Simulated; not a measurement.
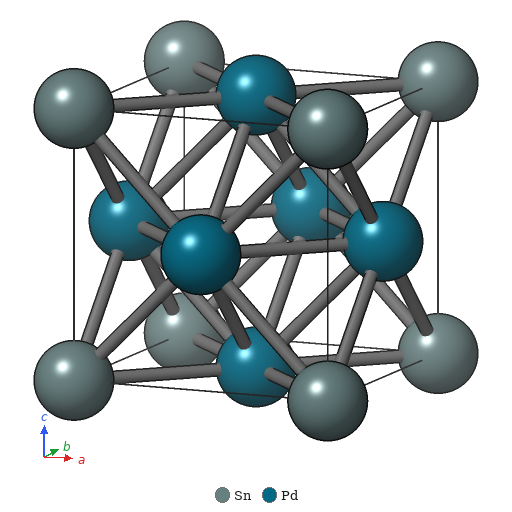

System: SnPd₃, space group Pm-3m (No. 221). The picture shows the conventional cell.

Starting cell:
```yaml
crystal:
  lattice:
    - [3.96700, 0.00000, 0.00000]
    - [0.00000, 3.96700, 0.00000]
    - [0.00000, 0.00000, 3.96700]
  atoms:
    - { symbol: Sn, position: [0.00000, 0.00000, 0.00000] }
    - { symbol: Pd, position: [0.50000, 0.50000, 0.00000] }
    - { symbol: Pd, position: [0.00000, 0.50000, 0.50000] }
    - { symbol: Pd, position: [0.50000, 0.00000, 0.50000] }
```

Method: periodic Kohn-Sham DFT of a crystal at fixed atoms, scaled to the stated factor times the given cell; pressure positive in compression, energy less spherical unpolarised free atoms. Level: PBEsol.

| setting | value |
| --- | --- |
| method | all-electron LAPW |
| relativity | scalar |
| k mesh | 8×8×8 |
| occupations | Fermi–Dirac |
| smearing width | 0.05 eV |
| basis error target | 1 (meV/atom) |
| nucleus | Gaussian |

V(given) is 15.61 Å³/atom.

Describe the result: the energy less free atoms and pressure against V/V(given). The V/V(given) takes the values 0.96, 0.99, 1.02, 1.06.

The energy less free atoms is −4.9147 eV/atom at V/V(given) 0.96 and −4.9110 eV/atom at 1.06; the lowest computed point is at V/V(given) 1.02 (−4.9324 eV/atom). The pressure falls from 9.3 GPa at V/V(given) 0.96 to −8.2 GPa at 1.06, and changes sign near 1.01.

| V/V(given) | energy less free atoms (eV/atom) | pressure (GPa) |
| --- | --- | --- |
| 0.96 | −4.9147 | 9.3 |
| 0.99 | −4.9322 | 2.8 |
| 1.02 | −4.9324 | −2.5 |
| 1.06 | −4.9110 | −8.2 |

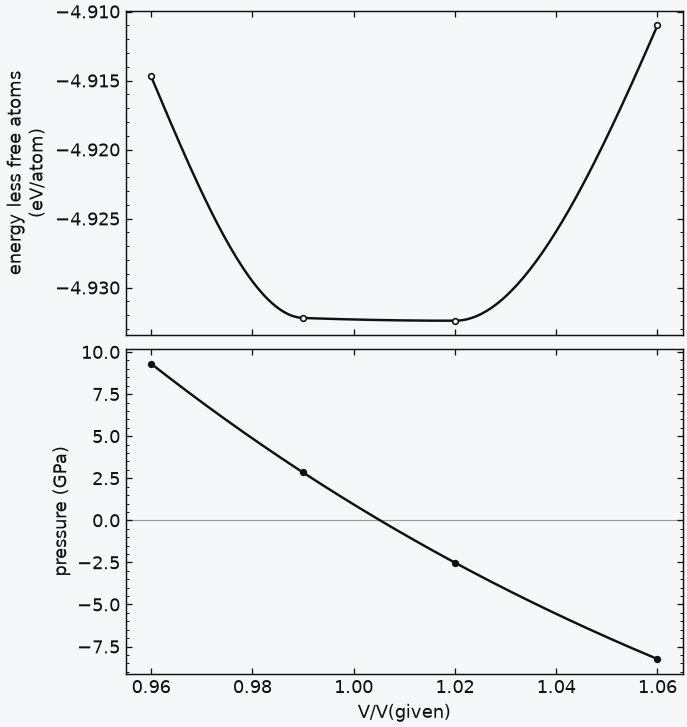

Timing: 4 timed runs behind this (inputs of 4 atoms) took 83 to 84 s of wall time each, on one thread of Arm Neoverse V1. Launch command: `dft run input.yaml --threads 1 --pin off --max-ram 4096MiB --backend cpu --events-out ev --progress --plain --runs-dir out`. The hosts were shared with other jobs. The program was a development build.
